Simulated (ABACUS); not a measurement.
Geometry relaxation, with input and output: SnSe (part 3 of 3)

Continued. System: SnSe (Fm-3m, 2 atoms in the cell). Method: Kohn-Sham DFT of a periodic cell, PBE, PseudoDojo NC SR 0.4.1 PBE standard, no spin polarisation (ABACUS 3.10.1); cutoff 1183.69 eV, 6×6×6 k-mesh, fermi-dirac of 0.05 eV. The structure derives from an entry of the Crystallography Open Database. It belongs to a series of runs on one base structure; here: pressure_kbar = 50.

Geometry of the input (Å; fractional positions):
```
0.0000  3.0100  3.0100
3.0100  0.0000  3.0100
3.0100  3.0100  0.0000
Sn 0.0000  0.0000  0.0000
Se 0.5000  0.5000  0.5000
```

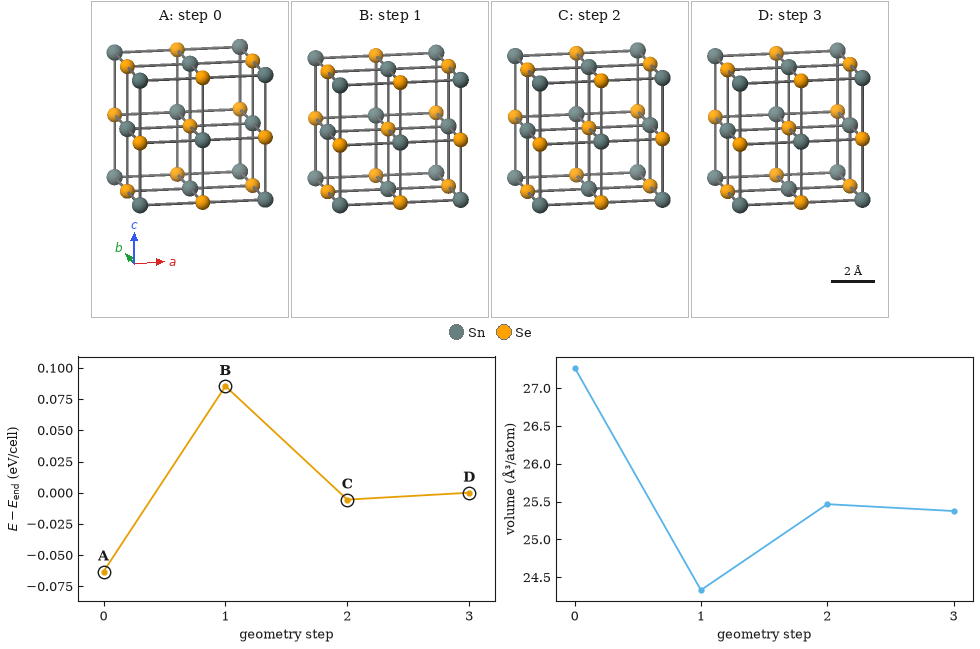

**Figure 1.** Frames of the relaxation (ball-and-stick view of the cell 4 times as large as that of the calculation, set on its symmetry axes, seen slightly off an axis) above the curves, on which the letters mark them (steps are counted from 0).

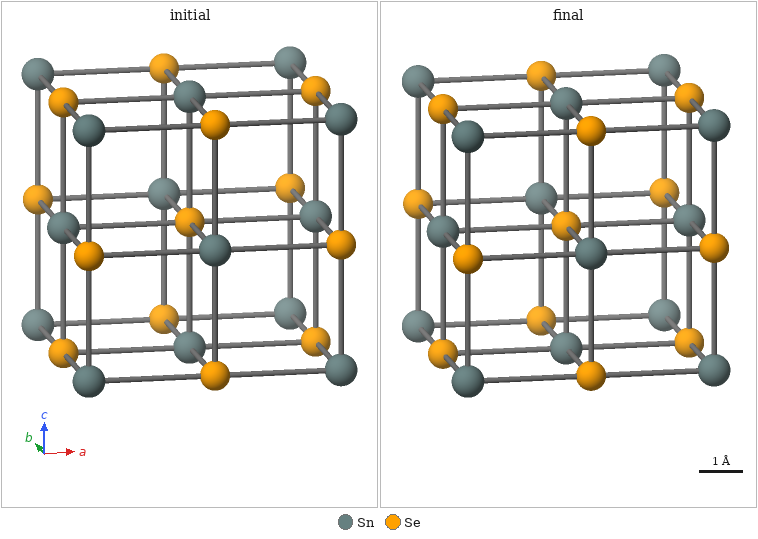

**Figure 2.** Before (left) and after (right) the relaxation, at one scale (ball-and-stick view of the cell 4 times as large as that of the calculation, set on its symmetry axes, seen slightly off an axis). Over 3 geometry steps the energy rises by 63.2 meV per cell of the calculation. All forces vanish by symmetry, so only the cell relaxes. The pressure goes from 0.62 to 4.99 GPa. The atoms keep their places relative to the cell (all moves are under 0.005 Å). The volume changes by −6.9 %, with a = b = c 6.020 → 5.877 Å (−2.4 %). Distances before and after: Sn1–Se2 3.010 → 2.939 Å. The space group stays Fm-3m (No. 225). (Atoms are counted from 1 in the order of the input.)
